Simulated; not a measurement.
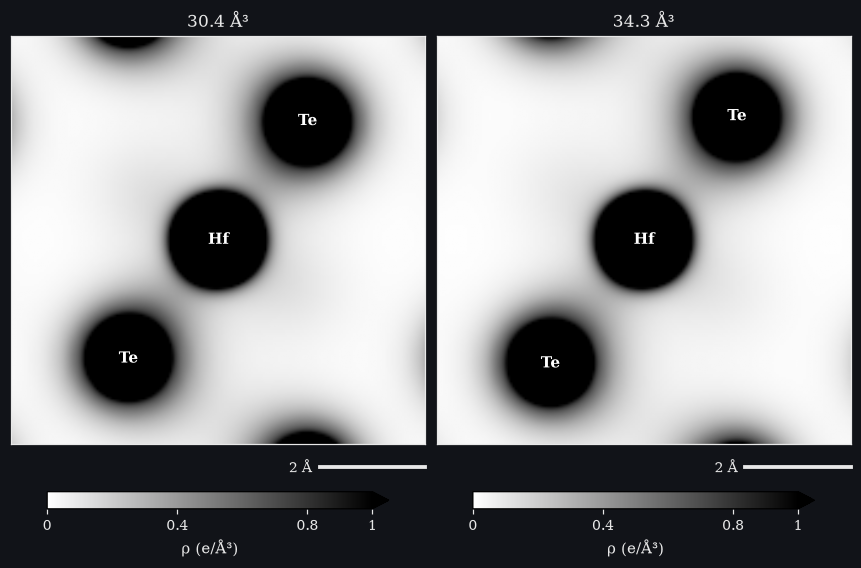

HfTe$_{2}$. The valence pseudo-density of cells scaled evenly to different volumes (given per atom above each panel), on the (110) plane of each (indices in the axes of the cell below), at one length scale and on one colour scale.

A structure from a database of computed crystals, not necessarily the ambient phase.

These are results of Kohn-Sham DFT of a periodic cell, PBEsol, spin-orbit coupling, built-in PAW, not measurements.

In a PAW calculation such maps are meaningful between the atoms, not at the nuclei.

The largest cell:

```
CELL_PARAMETERS angstrom
4.07070 0.00000 0.00000
-2.03535 3.52533 0.00000
0.00000 0.00000 7.17029
ATOMIC_POSITIONS crystal
Hf 0.00000 0.00000 0.00000
Te 0.66667 0.33333 0.75270
Te 0.33333 0.66667 0.24730
```

| volume (Å³/atom) | Hf–Te contact in the plane (Å) | ρ at its midpoint (e/Å³) | pressure (GPa) | 
| --- | --- | --- | --- |
| 30.42 | 2.829 | 0.381 | 1.7 | 
| 32.36 | 2.887 | ? | ? | 
| 34.30 | 2.944 | 0.330 | −4.8 | 

> What values belong in the row with question marks?

Over the known rows ln ρ falls by 1.25 per Å of Hf–Te distance (the line through the two), which gives 0.354 e/Å³ at 2.887 Å; the calculation gives 0.353 e/Å³. For the pressure, a straight line in volume between the neighbouring rows gives −1.6 GPa; the calculation gives −2.1, lower because pressure rises ever faster on compression.

Run times: 3 timed runs behind this (PBEsol single point with spin-orbit coupling; inputs of 3 atoms) took 33 to 37 s of wall time each, on 2 threads of Arm Neoverse V2. Launch command: `dft run input.yaml --threads 2 --pin off --max-ram 5120MiB --backend cpu --events-out ev --progress --plain --runs-dir out`. The hosts were shared with other jobs. The program was a development build.
